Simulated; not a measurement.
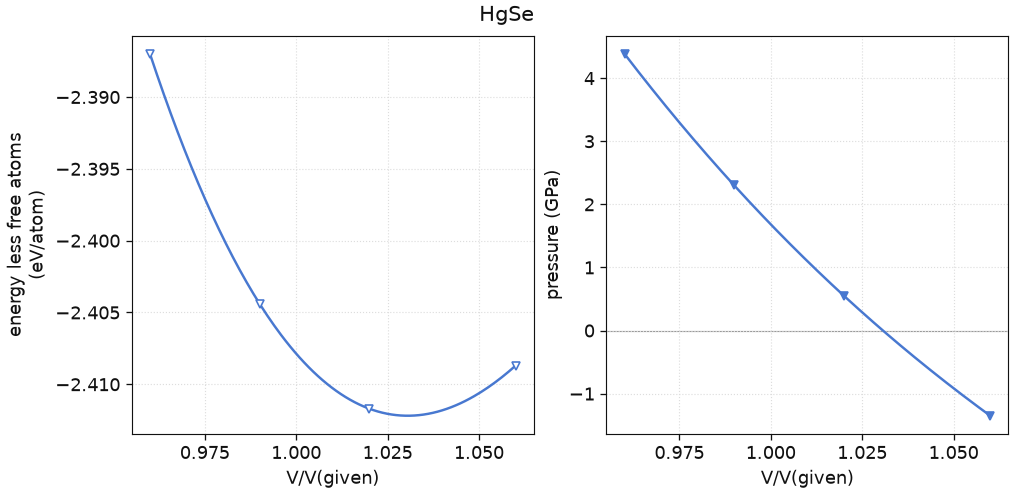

The figure shows the energy less free atoms and pressure against V/V(given) for HgSe, space group F-43m (No. 216).

Cell as given: a = 4.294 Å, b = 4.294 Å, c = 4.294 Å, α = 60.00°, β = 60.00°, γ = 60.00°; 2 atoms.

Calculation: periodic Kohn-Sham DFT of a crystal at fixed atoms, scaled to the stated factor times the given cell; pressure positive in compression, energy less spherical unpolarised free atoms. Level: PBEsol, no spin-orbit coupling.

| setting | value |
| --- | --- |
| method | all-electron LAPW |
| relativity | scalar |
| k mesh | 9×9×9 |
| occupations | Fermi–Dirac |
| smearing width | 0.02 eV |
| basis error target | 0.25 (meV/atom) |
| nucleus | Gaussian |

V(given) is 27.98 Å³/atom.

Tabulate the plotted points.

| V/V(given) | energy less free atoms (eV/atom) | pressure (GPa) |
| --- | --- | --- |
| 0.96 | −2.3870 | 4.384 |
| 0.99 | −2.4044 | 2.300 |
| 1.02 | −2.4117 | 0.551 |
| 1.06 | −2.4087 | −1.350 |

Limits of the calculation: no spin-orbit coupling on heavy atoms.

Timing: 4 timed runs behind this (inputs of 2 atoms) took 25 to 30 s of wall time each, on one thread of Intel Xeon 6975P-C (Granite Rapids). Launch command: `dft run input.yaml --threads 1 --pin off --max-ram 3072MiB --backend cpu --events-out ev --progress --plain --runs-dir out`. The hosts were shared, and the program was a development build.
